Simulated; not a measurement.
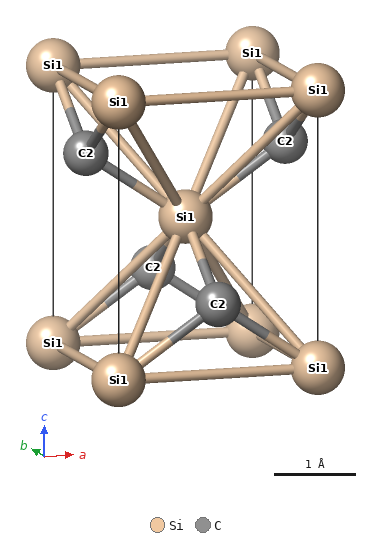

Fig. 1: The structure as given in the input (ball-and-stick view of the cell 2 times as large as that of the calculation, set on its symmetry axes, seen slightly off an axis; atoms are numbered from 1 in the order of the input). Near neighbours in the crystal (not all of them lie inside the picture): Si has 4 C at 1.57 Å and 12 Si at 2.54 to 2.60 Å; C has 4 Si at 1.57 Å.

## Single-point calculation of SiC

The run: single-point calculation of SiC (I-4m2, 2 atoms in the cell). Method and program: DFT, PBE, plane waves, PAW, no spin polarisation.

The structure derives from an entry of the Crystallography Open Database. Some settings of this run were made unusual or wrong on purpose. Figures and captions count atoms from 1; the log counts them from 0 in places.

**Input**
```yaml
crystal:
  lattice:
    - [0.0, 1.83948584, 1.75189128]
    - [1.83948584, 0.0, 1.75189128]
    - [1.83948584, 1.83948584, 0.0]
  atoms:
    - { symbol: Si, position: [0.0, 0.0, 0.0] }
    - { symbol: C, position: [0.75, 0.75, 0.75] }
basis:
  ecutwfc: 420
kpoints:
  mp_grid: { grid: [10, 10, 10] }
hamiltonian:
  xc: pbe
scf:
  occupations: { method: gaussian, width: 0.05 }
  max_iter: 100
output:
  forces: true
  eigenvalues: true
  stress: true
```

Launched with:
```bash
dft run input.yaml --threads 2 --pin off --max-ram 5120MiB --backend cpu --events-out ev --progress --plain --runs-dir out
```

**What the program printed**
```
Engine: dft, x86_64-unknown-linux-gnu
Pseudopotentials: kind: paw
Pseudopotential: Si, paw, valence charge 4, recommended cutoff 420 eV (normal), Si.paw
Pseudopotential: C, paw, valence charge 4, recommended cutoff 420 eV (normal), C.paw
Functional definition: PBE
  parameter kappa = 0.804
  parameter beta = 0.06672455060314922
  exchange = pbe_x(kappa = kappa, mu = beta*pi^2/3)
  correlation = pbe_c(beta = beta)
Crystal: 2 atoms, lattice volume = 11.856 Å³
Basis set: ecut = 420 eV, 257 PW (Γ), exchange–correlation on 36×36×36 points (8 copies of the dense FFT grid, shifted against one another)
Bands: 8, of which v1, the nominal top of the filled ones, is band 4 counted from 1 (3 counted from 0)
Symmetry: 8 space group operations
Space group: I-4m2 (ITA 119), of the structure as read, at distance tolerance 2.3e-5 Å
k-points: 102 of 1000 (time reversal used)
Non-local potential: Si, projectors of the file, l = 0: 2, l = 1: 2, l = 2: 2
Non-local potential: C, projectors of the file, l = 0: 2, l = 1: 2, l = 2: 1
PAW form: soft (Blöchl's): semilocal exchange-correlation on the pseudo side does not see the compensation charge
PAW one-centre angular grid: Si, 110 points (default); XC on 64 Gauss nodes
PAW one-centre angular grid: C, 110 points (default); XC on 64 Gauss nodes
Initial density: superposition of atomic densities (neutral atoms: chi_scale 0, normalization atom), corrected by the library's trained network
Initial wavefunctions: pseudopotential atomic-orbital guess
Functional: x = pbe(κ = 0.804, μ = 0.2195149727645171), c = pbe(β = 0.06672455060314922)
SCF iter   1: F=—  HF=-880.750470 eV  |F-HF|=—  |Δ(HF+E_count)|=         —  Δρ=1.90e-2  dr2=2.85e-2  ethr=1.77e-3  ⟨swp⟩=6.0  Hψ=6800  notcnv=0
preconditioner: auto → none  [insulator: Δε(μ)=0.070 eV  Ē_g=19.813 eV  σ=0.050 eV  W_gap=0.57  n_scr=0 (ndim 8)  ℏωp=30.5 eV  f_vac=0.000  D(μ)=0.07/eV (n_scr^D=0)  ε∞_Penn≈3.4]
SCF iter   2: F=—  HF=-880.743858 eV  |F-HF|=—  |Δ(HF+E_count)|=   6.61e-3  Δρ=5.86e-3  dr2=2.55e-3  ethr=3.56e-4  ⟨swp⟩=2.4  Hψ=2156  notcnv=0
SCF iter   3: F=—  HF=-880.744338 eV  |F-HF|=—  |Δ(HF+E_count)|=   4.80e-4  Δρ=2.01e-3  dr2=2.82e-4  ethr=3.19e-5  ⟨swp⟩=1.0  Hψ=816  notcnv=0
SCF iter   4: F=—  HF=-880.744455 eV  |F-HF|=—  |Δ(HF+E_count)|=   1.16e-4  Δρ=1.29e-4  dr2=5.30e-7  ethr=3.53e-6  ⟨swp⟩=2.0  Hψ=1163  notcnv=0
SCF iter   5: F=—  HF=-880.744440 eV  |F-HF|=—  |Δ(HF+E_count)|=   1.44e-5  Δρ=9.94e-6  dr2=4.38e-9  ethr=6.63e-9  ⟨swp⟩=2.5  Hψ=1179  notcnv=0
SCF iter   6: F=-880.744440 eV  HF=-880.744440 eV  |F-HF|=9.78e-12  |Δ(HF+E_count)|=   1.45e-9  Δρ=5.92e-7  dr2=1.19e-11  ethr=5.47e-11  ⟨swp⟩=1.7  Hψ=2867  notcnv=0
SCF 1 converged in 6 iterations: F = -880.744440 eV  dr2 = 1.19e-11
  greatest PAW one-centre occupation: 0.773 electrons in one spin orbital (limit 2), on the Si atom at site 0 (counted from 0), in its partial waves of l = 0
```

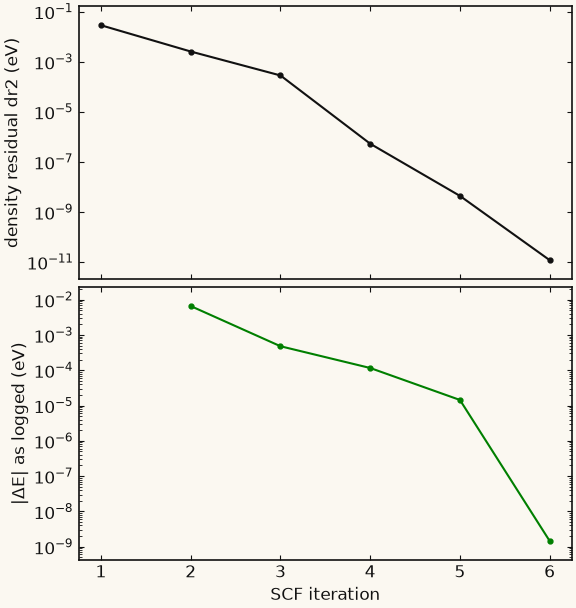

Fig. 2: Convergence of the self-consistent field: density residual dr2 and size of the energy change against the SCF iteration. The residual falls at every step.

```
SCF converged after 6 iterations
Free energy (F): -880.744440 eV
Harris-Foulkes:  -880.744440 eV  (|F-HF|=9.78e-12)
Internal energy: -880.744369 eV  (E = F + TS)
E sigma→0 (E₀):  -880.744405 eV
Entropy (-TS):   -0.000071 eV (-0.036 meV/atom)
Fermi energy:    18.324978 eV
--- Per-component energies (eV) ---
  E_band       = 85.053493
  E_kinetic    = 174.091825
  E_local      = -70.551108  (includes V_loc(G=0)·N_el)
  E_nonlocal   = 64.402206
  E_hartree    = 27.149994
  E_xc         = -117.259201
  E_vxc        = -124.407765  (∫ρ·V_xc dr)
  E_paw        = -615.575872  (= ΣΔE_a)
  E_vpaw       = -12.781688  (= ΣTr[D̂ρ^β])
  E_aug_tail   = 0.000015  (compensation charges beyond the density's cutoff)
  E_ewald      = -343.002229
  E_smearing   = -0.000071  (= −TS)
  E_closure    = 0.000000  (closes the sum)
  Σ components = -880.744440   (vs F -880.744440, Δ=0.00e0)
--- Forces (eV/Å), atoms counted from 1 ---
  atom   1  Si    -0.00000000     0.00000000     0.00000000
  atom   2  C      0.00000000    -0.00000000     0.00000000
  max |Σ_I F_I| component: 2.22e-16 eV/Å
--- Stress (GPa, compression-positive) ---
      350.883246       0.000000      -0.000000
       -0.000000     350.883246       0.000000
        0.000000       0.000000     350.861497
  P = ⅓ Tr σ = 350.8760 GPa (3508.760 kbar)
--- Band table (eV; the first three rows and the last of 102) ---
  k-point 0: bands = ["-2.3366", "17.9968", "17.9968", "18.3214", "30.5657", "30.5854", "30.5854", "31.3379"]
  k-point 1: bands = ["-2.0410", "16.9440", "17.8297", "18.1330", "30.2279", "30.8495", "30.9531", "32.0453"]
  k-point 2: bands = ["-1.1621", "14.2665", "17.4366", "17.9042", "29.7316", "30.1997", "31.1392", "32.8319"]
  k-point 101: bands = ["6.4737", "8.4973", "13.3889", "13.3889", "18.3215", "24.4632", "39.1540", "39.1540"]
```

**What the run reported**

- outcome: converged
- space group (tolerance 0.01 Å): I-4m2 (119)
- electrons treated: 8
- free energy: −880.7444 eV
- Fermi energy: 18.325 eV
- gap on the k-point mesh: none (metallic)
- pressure: 350.88 GPa
- largest force (length of the vector): under 0.001 eV/Å
- hardware: 2 threads of Intel Xeon @ 2.50GHz (Skylake/Cascade Lake), 189 GiB of memory available, shared host
- wall time: 3.3 s (CPU time 3.3 s)
- peak memory: 0.29 GiB

This input holds a deliberate fault: a lattice far too small (`crystal.lattice`). The atoms are squeezed together and the pressure is enormous. The program still converged; that alone doesn't make its numbers results for the intended system.
